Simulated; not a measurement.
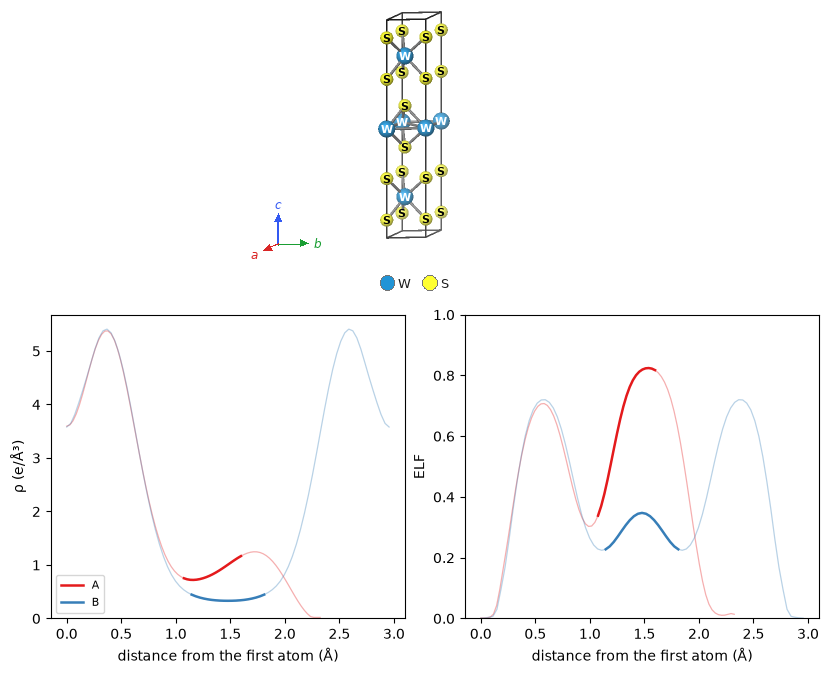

The picture shows: WS$_{2}$. Valence electron density and ELF along straight lines between neighbouring atoms. Thin, pale parts lie inside the atomic spheres. The structure is drawn too.

Space group P-6m2 (the run itself found P3m1); a cell that goes back to a database of computed crystals (as listed there, or changed since), not necessarily the ambient phase; computed pressure about 30 GPa in this cell.

Computed with an electronic-structure code, Kohn-Sham DFT of a periodic cell, LDA, built-in PAW.

In a PAW calculation such maps are meaningful between the atoms, not at the nuclei.

```xyz
9
Lattice="2.9556 0.0000 0.0000 -1.4778 2.5596 0.0000 0.0000 0.0000 16.6622" Properties=species:S:1:pos:R:3 pbc="T T T"
W     1.4778    0.8532    2.9494
W     1.4778    0.8532   13.7128
W     0.0000    0.0000    8.3311
S     1.4778    0.8532    6.7465
S     0.0000    0.0000    1.3723
S     0.0000    0.0000   12.1254
S     1.4778    0.8532    9.9157
S     0.0000    0.0000    4.5368
S     0.0000    0.0000   15.2899
```

Q: Which curve belongs to which contact (W–S and W–W)? The first atom named is at distance zero.

A: Curve A: W–S (2.32 Å): the density is about 0.72 e/Å³ at the midpoint; the ELF peaks at about 0.80 in the valence shell of S, 0.8 Å from its nucleus, and is about 0.45 at the midpoint. Curve B: W–W (2.96 Å): ρ at the midpoint is about 0.33 e/Å³; the ELF is about 0.35 at the midpoint.

Time and hardware: a run of the LDA cell relaxation behind this (9 atoms in its input) needed 88 s on 4 threads of Arm Neoverse V1, with a peak memory of 0.63 GiB. Launch command: `dft run input.yaml --threads 4 --pin off --max-ram 11264MiB --backend cpu --events-out ev --progress --plain --runs-dir out`. The host was shared, so the time is rough. The program was a development build.
